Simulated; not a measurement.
System: SiO₂, space group P3_121 (No. 152).

The given structure:
```yaml
crystal:
  lattice:
    - [4.92497, 0.00000, 0.00000]
    - [-2.46248, 4.26515, 0.00000]
    - [0.00000, 0.00000, 5.41747]
  atoms:
    - { symbol: Si, position: [0.46935, 0.00000, 0.33333] }
    - { symbol: Si, position: [0.00000, 0.46935, 0.66667] }
    - { symbol: Si, position: [0.53065, 0.53065, 0.00000] }
    - { symbol: O, position: [0.41339, 0.26840, 0.21493] }
    - { symbol: O, position: [0.73160, 0.14499, 0.54827] }
    - { symbol: O, position: [0.85501, 0.58661, 0.88160] }
    - { symbol: O, position: [0.26840, 0.41339, 0.78507] }
    - { symbol: O, position: [0.14499, 0.73160, 0.45173] }
    - { symbol: O, position: [0.58661, 0.85501, 0.11840] }
```

Calculation: all atoms of one element of a crystal moved along a line, all else fixed, by plane-wave density functional theory with PAW datasets, free energies less that of the undisturbed cell; scalar-relativistic. Level: r2SCAN, no spin polarisation.

| setting | value |
| --- | --- |
| wave cutoff | 500 eV |
| k mesh | 6×6×4 |
| occupations | Gaussian |
| smearing width | 0.05 eV |
| k shift | (0, 0, 0) (mesh steps) |
| start | relaxed |
| moved element | Si |
| direction | (0.7071, 0.7071, 0) (Cartesian unit vector) |

Describe the result: the energy change and force along the direction (sum over moved atoms) against displacement. The displacement takes the values −0.5000, −0.3750, −0.2500, −0.1250, 0.0000, 0.1250, 0.2500, 0.3750, 0.4375, 0.5000 Å.

The energy rises on both sides of the starting structure, which is therefore the lowest of these points. The energy change is 19.7 eV/cell at displacement −0.5000 Å and 11.8 eV/cell at 0.5000 Å; the lowest computed point is at displacement 0.0000 Å (0.0 eV/cell). The force along the direction (sum over moved atoms) falls from 98 eV/Å at displacement −0.5000 Å to −44 eV/Å at 0.5000 Å, and changes sign near 0.00 Å. The harmonic force constant k (E = k x²/2 near the start) is 107 eV/Å².

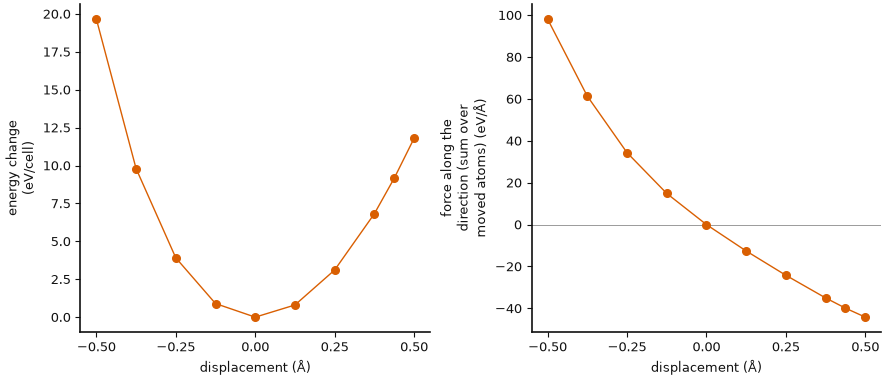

Caveats: atoms far too close at some points of the scan.

Timing: 10 of the runs behind this (r2SCAN single point; inputs of 9 atoms) took 9.4 to 13 s of wall time each (median 12 s), on 2 threads of Intel Xeon 6975P-C (Granite Rapids) or virtual AMD Turin (Zen 5). Launch command: `dft run input.yaml --threads 2 --pin off --max-ram 5120MiB --backend cpu --events-out ev --progress --plain --runs-dir out`. The hosts were shared, and the program was a development build.
